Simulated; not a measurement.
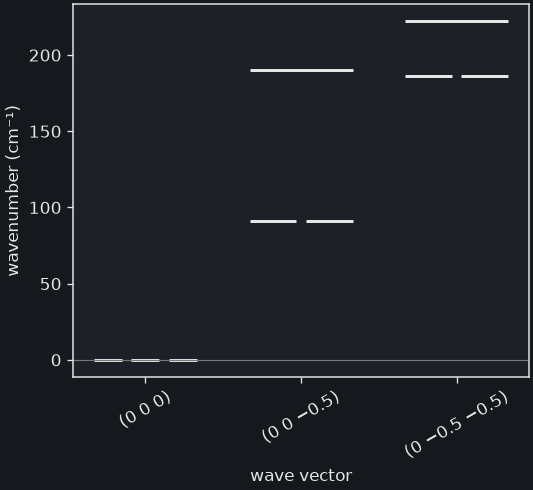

Plotted: phonon frequencies at several wave vectors (in fractions of the reciprocal vectors of the given cell). Imaginary frequencies are drawn as negative.

How it was computed, with an electronic-structure code: harmonic phonon frequencies at the irreducible points of a q mesh with atoms at rest in the given cell, q in fractions of the reciprocal cell vectors, no long-range term at q = 0, imaginary frequencies are negative, the first points where there are many; plane waves with PAW datasets. Level: PBEsol, no spin polarisation.

> For which of these solids was it computed?
A. Ti, Fm-3m (No. 225), 16.8 Å³/atom
B. Sn, I4/mmm (No. 139), 26.0 Å³/atom
C. Au, Fm-3m (No. 225), 16.7 Å³/atom

A, Ti: modes from 0.0 to 222.1 cm⁻¹. The others give: Au, modes from 0.0 to 161.9 cm⁻¹; Sn, modes from 0.0 to 110.9 cm⁻¹.

For Au, limits of the calculation: metal sensitive to the k mesh.

For Sn, limits of the calculation: levels loosely converged; metal sensitive to the k mesh; vibrations at or below zero.

For Ti, limits of the calculation: metal sensitive to the k mesh.

Run times: 3 timed runs behind this (PBEsol phonon) needed 52 s to 4 min of wall time each, on one thread of various AMD EPYC and Intel Xeon processors. Launch command: `dft run input.yaml --threads 1 --pin off --max-ram 3072MiB --backend cpu --events-out ev --progress --plain --runs-dir out`. The hosts were shared, so the times are rough. The program was a development build.
